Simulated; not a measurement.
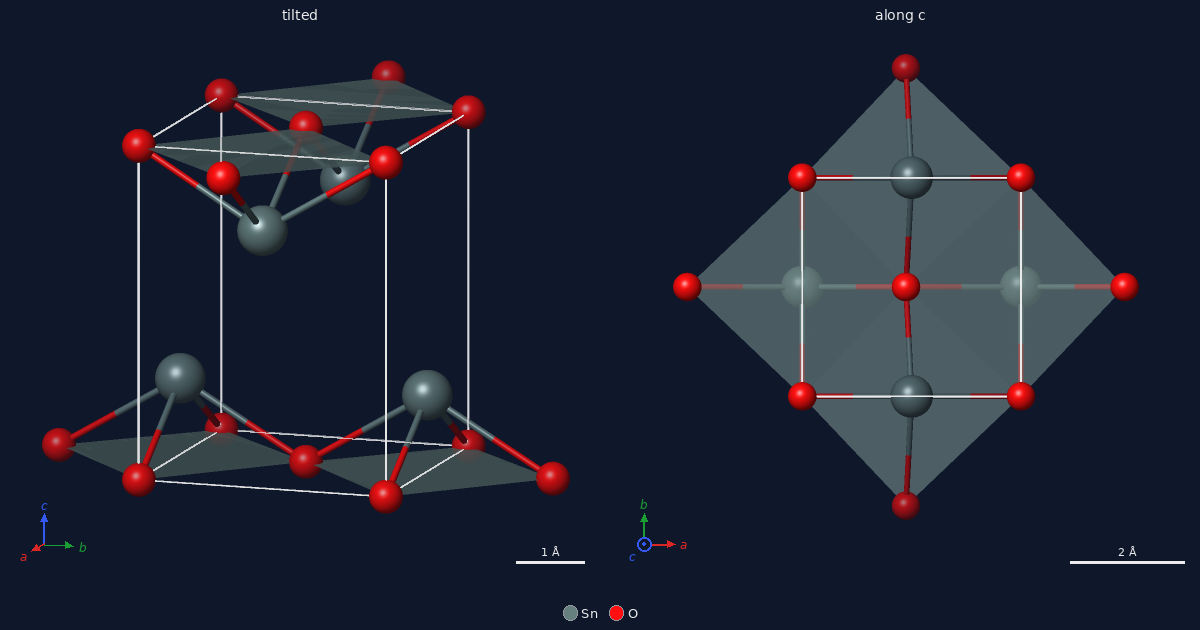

The crystal in a polyhedral representation, seen slightly off an axis and along the c axis. The lines enclose the conventional unit cell; boundary atoms appear with their images. A few atoms beyond the faces are included.

SnO, space group Pm (No. 6), a = 3.87 Å, b = 3.87 Å, c = 5.07 Å, α = 90.00°, β = 90.00°, γ = 90.00°.

Computational set-up: unnamed code, DFT PBE, scalar-relativistic, plane waves, PAW, a plane-wave cutoff of 420 eV, 10×10×8 k-mesh, Gaussian smearing of 0.05 eV, no spin polarisation.

### Predict the gap.

A semiconductor at this level, with a gap of 0.50 eV on the k-mesh (the true edges may lie between mesh points, so the gap can be somewhat smaller).

### State the hydrostatic pressure.

The computed pressure is 0.3 GPa (compressed: it would expand).

The starting point was a structure as deposited in the Crystallography Open Database. The cell was then strained or its atoms displaced on purpose. The program was used for an electronic-structure calculation on it.

At this level of theory the run's own cell isn't at rest (force components up to 0.7 eV/Å), so its distances can differ from those at equilibrium, the more so the softer the solid.

Timing: the PBE single point behind this (4 atoms in its input) took 37 s (wall time) on 2 threads of Intel Xeon at 2.5 GHz (Skylake/Cascade Lake), with a peak memory of 0.62 GiB. Launch command: `dft run input.yaml --threads 2 --pin off --max-ram 5120MiB --backend cpu --events-out ev --progress --plain --runs-dir out`. The host was shared with other jobs. The program was a development build.
